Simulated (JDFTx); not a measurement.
**A series of single points on RbCl**

System: RbCl (2 atoms in the cell).
Method: Kohn-Sham DFT of a periodic cell, PBE, PseudoDojo-SR-PBE-0.5-standard, no spin polarisation (JDFTx 1.7.0 (patched build)).

The 7 runs differ only in the geometry, by an even scaling of the cell at fixed fractional positions. The structure derives from an entry of the Crystallography Open Database.

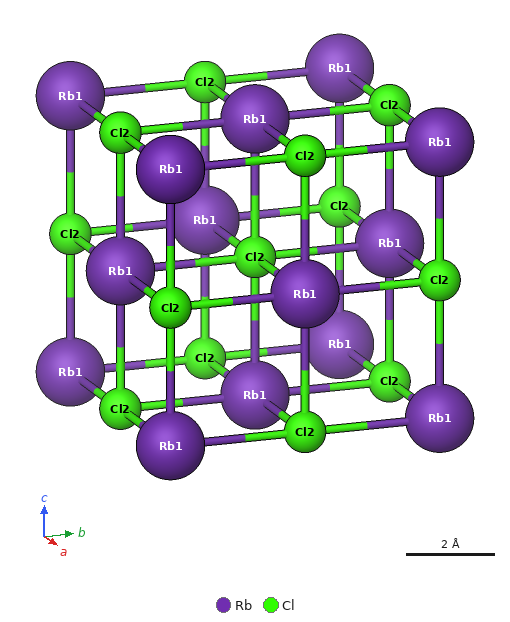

Figure 1. The structure of run 4 (ball-and-stick view of the cell 4 times as large as that of the calculation, set on its symmetry axes, seen slightly off an axis; atoms are numbered from 1 in the order of the input).

### Input of run 4
```
lattice \
    0.0000000000     6.1869633320     6.1869633320 \
    6.1869633320     0.0000000000     6.1869633320 \
    6.1869633320     6.1869633320     0.0000000000
coords-type Lattice
ion Rb     0.0000000000     0.0000000000     0.0000000000 1
ion Cl     0.5000000000     0.5000000000     0.5000000000 1

ion-species pseudo/Rb.upf
ion-species pseudo/Cl.upf
elec-cutoff 29
elec-ex-corr gga-PBE
kpoint-folding 7 7 7
elec-smearing Fermi 0.0018374661
elec-n-bands 14
electronic-SCF nIterations 100 energyDiffThreshold 1e-08
electronic-minimize nIterations 30 energyDiffThreshold 1e-7
forces-output-coords Cartesian

dump-name run.$VAR
dump End Ecomponents EigStats BandEigs Kpoints Forces Stress
```

Command:
```bash
jdftx -c 1 -i RbCl.in -o RbCl.out
```

Lattice vectors (Å) and fractional positions of run 4:
```
   0.000000    3.274000    3.274000
   3.274000    0.000000    3.274000
   3.274000    3.274000    0.000000
Rb  0.000000  0.000000  0.000000
Cl  0.500000  0.500000  0.500000
```

Run 5 differs from it as follows:
```diff
-    0.0000000000     6.1869633320     6.1869633320 \
-    6.1869633320     0.0000000000     6.1869633320 \
-    6.1869633320     6.1869633320     0.0000000000
+    0.0000000000     6.2279377932     6.2279377932 \
+    6.2279377932     0.0000000000     6.2279377932 \
+    6.2279377932     6.2279377932     0.0000000000
```

### Results, with one run withheld

| run | volume per atom (Å³) | free energy per atom, from the lowest run given (meV) | pressure (GPa) | gap on the mesh (eV) |
| --- | --- | --- | --- | --- |
| 1 | 32.989 | 31.60 | 2.52 | 5.26 |
| 2 | 33.690 | 21.65 | 2.00 | 5.19 |
| 3 | 34.392 | 13.86 | 1.54 | 5.12 |
| 4 | 35.094 | 7.99 | 1.12 | 5.05 |
| 5 | 35.796 | ? | ? | ? |
| 6 | 36.498 | 1.24 | 0.42 | 4.93 |
| 7 | 37.200 | 0.00 | 0.12 | 4.87 |

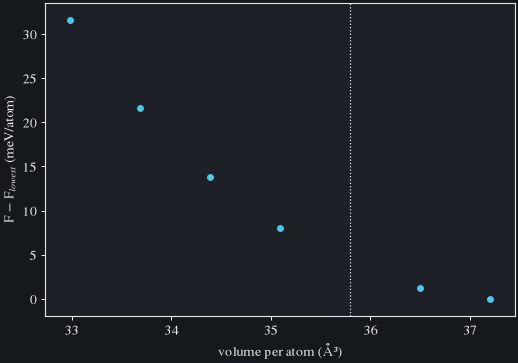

Figure 2. Free energy per atom of the runs given; the dotted line marks run 5.

What should run 5 give?

A cubic polynomial in V^(−2/3) (the Birch–Murnaghan form), fitted to the 6 runs given, misses them by under 0.01 meV per atom. With x = V^(−2/3) − 0.09359 Å⁻², it reads F = 9.227 + 4295.6 x + 5.0435e+05 x² + 2.8569e+06 x³ (meV per atom). At run 5 it gives 3.85 meV per atom, and the run itself gives 3.84. The slope of the fit gives a pressure −dF/dV of 0.76 GPa there, and the run prints 0.75 GPa. The fit has no minimum inside this range. The gap on the mesh goes, without turning, from 5.26 eV in run 1 to 4.87 eV in run 7; run 5 has 4.99 eV. These are gaps of this functional on this mesh, which can miss the band edges; they aren't the measured gap.

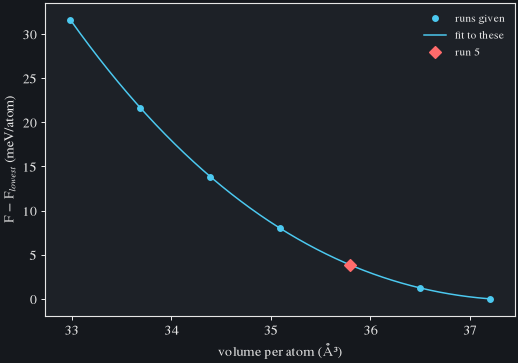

Figure 3. The fit and the withheld run.

### Some lines of the output (run 5)
```
[...]
unit cell volume = 483.129
     Etot =      -39.4718244208077067
        F =      -39.4718244208077067
	HOMO-LUMO gap: +0.183258
	Optical gap  : +0.183258 at state 0 ( [ +0.000000 +0.000000 +0.000000 ] spin 0 )
```

Notes on the run: WARNING: large normalization error in atomic orbital 2s (integral: 0.975321). Points of doubt noted for this run: empty levels loose.

Timing: 7 timed runs behind this (PBE equation of state; inputs of 2 atoms) took 59 to 63 s of wall time each (median 61 s), on one thread of Arm Neoverse V1. The hosts were shared with other jobs.
